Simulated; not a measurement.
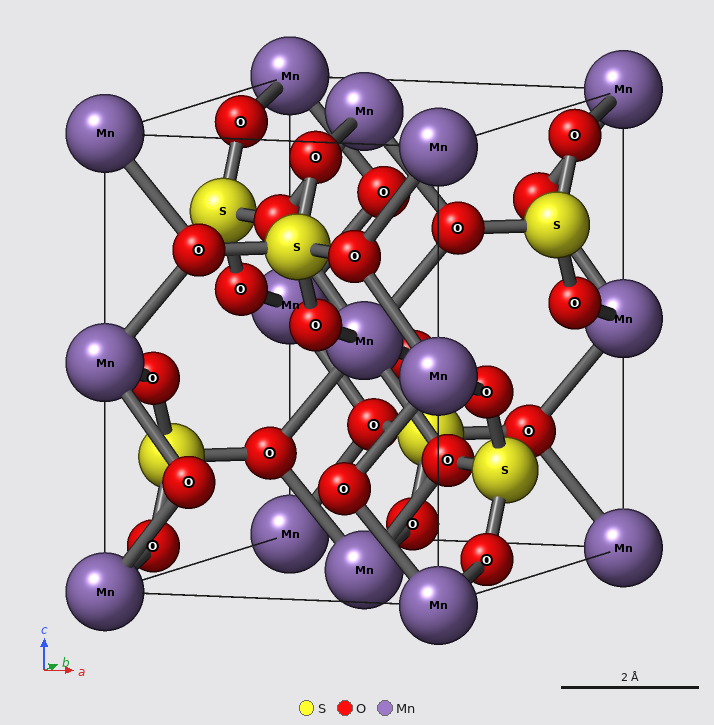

Ball-and-stick representation of a periodic structure, projected slightly off an axis. One conventional unit cell is framed, with atoms on its boundary repeated. Cell: a = 5.22 Å, b = 7.97 Å, c = 6.78 Å, α = 90.00°, β = 90.00°, γ = 90.00°.

Provenance: a structure as deposited in the Crystallography Open Database, scaled to 97.2 % of the listed volume. The atoms were relaxed in a fixed cell with DFT, PAW plane waves, PBE+U.

> Notes on the structure:

Chemical formula MnSO₄. Its lattice is base-centred orthorhombic, its space group Cmcm (No. 63). Cell content 4 Mn, 4 S, 16 O; Z = 4. The neighbours of S are four O in a tetrahedral arrangement at about 1.5 Å. Each Mn atom is coordinated by six O in a distorted octahedral arrangement at about 2.1 to 2.2 Å. O takes two kinds of site: 8f with one S and one Mn in a bent arrangement (about 1.5 Å to S, 2.1 Å to Mn); 8g with two Mn and one S (about 2.2 Å to Mn, 1.5 Å to S). The bonds build a three-dimensional framework.

Computational set-up: unnamed code, DFT, PAW plane waves, PBE+U, plane-wave cutoff 420 eV, k-points about 0.36 Å⁻¹ apart, cold smearing of 0.017 eV, U_eff = 4.58 eV on Mn d, collinear spins.

> Which atoms carry magnetic moments in this run, and how do they order?

The state reached is antiferromagnetic. Sizes: Mn 4.2 μB; net moment 0.0 μB in the run's cell of 12 atoms.

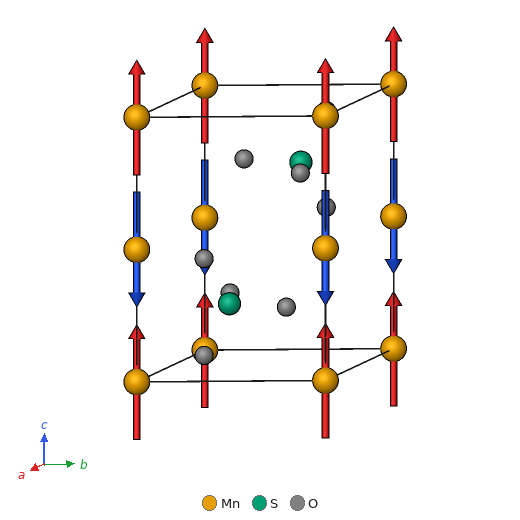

Site moments above 0.25 μB as arrows, small induced ones on non-metal atoms left out (red along the largest or up, blue against, purple across). The run's cell of 12 atoms is drawn, so axes and origin can differ from the first picture.

> Metal or not?

An insulator at this level, with a gap of 4.67 eV on the k-mesh.

> What charge does Bader's analysis assign to each element?

Mn +1.62 e; S +3.90 e; O -1.38 e.

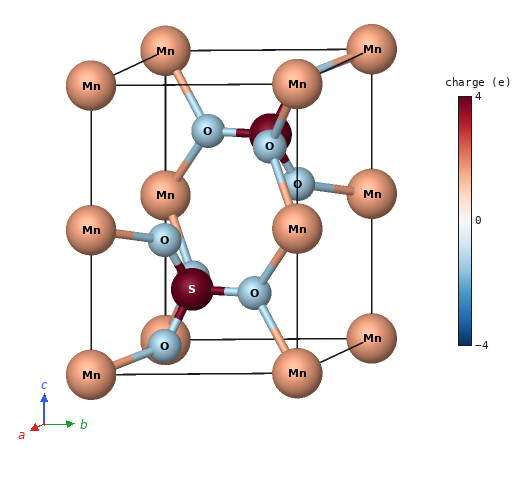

The atoms coloured by those charges. The run's cell of 12 atoms is drawn, so axes and origin can differ from the first picture.

> Is the structure in equilibrium?

No. All forces vanish to within 0.01 eV/Å. The pressure is 6.6 GPa, so the cell would expand.

Timing: the run behind this (12 atoms in its input) took 71 s of wall time on 2 threads of Intel Xeon 6975P-C (Granite Rapids), with a peak memory of 0.73 GiB. Command: `dft run input.yaml --threads 2 --pin off --max-ram 4096MiB --backend cpu --events-out ev --progress --plain --runs-dir out`. The host was shared with other jobs. The program was a development build.
